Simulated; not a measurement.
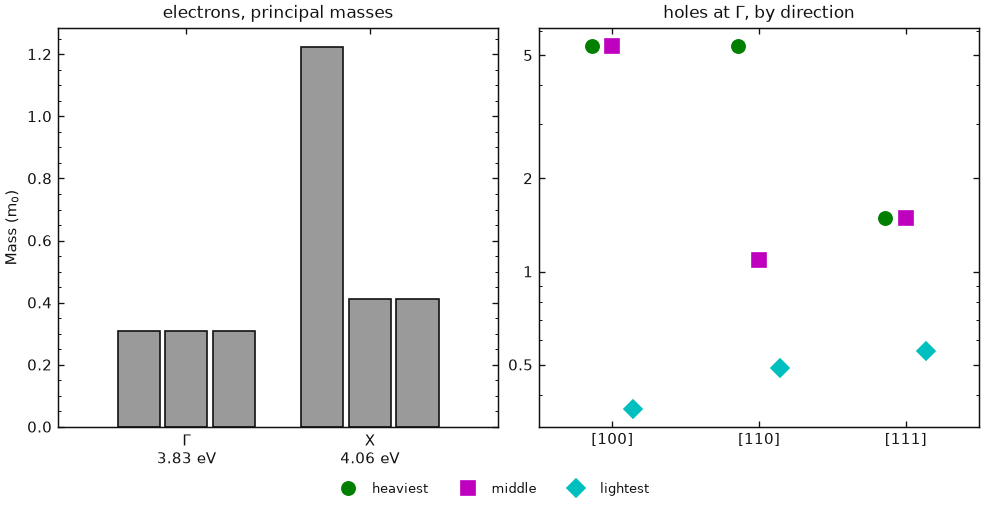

Effective masses at the band extrema of rocksalt CsI, space group Fm-3m (No. 225), 2 atoms in the primitive cell, in a cell relaxed beforehand (cubic a = 7.460 Å), in units of the free-electron mass, from finite differences of the levels. Left, the three principal masses of each conduction valley, with its energy above the valence top; right, the masses of the bands that meet at the valence top.

Computed with an electronic-structure code: LDA, built-in PAW set, no spin polarisation, no spin-orbit coupling, 6×6×6 k mesh, 420 eV cutoff.

> What are the masses of the lowest valley?

It lies at Γ, 3.83 eV above the valence top, and is isotropic with m* = 0.309.

> How do the hole masses depend on direction?

Along [100] 5.36, 5.36 and 0.36; along [110] 5.36, 1.09 and 0.489; along [111] 1.49, 1.49 and 0.555.

Not shown: another valence maximum at X, 0.081 eV under the top.

| valley | energy (eV) | valleys | m1 | m2 | m3 |
| --- | --- | --- | --- | --- | --- |
| Γ | 3.83 | 1 | 0.309 | 0.309 | 0.309 |
| X | 4.06 | 3 | 1.22 | 0.412 | 0.412 |

Spin-orbit coupling is left out, which matters for Cs and I. The PAW data sets were made with another functional. LDA, GGA and most meta-GGA functionals understate gaps. The usual form of CsI is CsCl-type. Without spin-orbit coupling the bands that meet at the top aren't the heavy and light holes of experiment. An understated gap makes light masses too light.

Run time: the run behind this (2 atoms in its input) took 5.4 s (wall time) on one thread of Arm Neoverse V2, with a peak memory of 0.32 GiB. Command: `dft run input.yaml --threads 1 --pin off --max-ram 3072MiB --backend cpu --events-out ev --progress --plain --runs-dir out`. The host was shared, so the time is rough. The program was a development build.
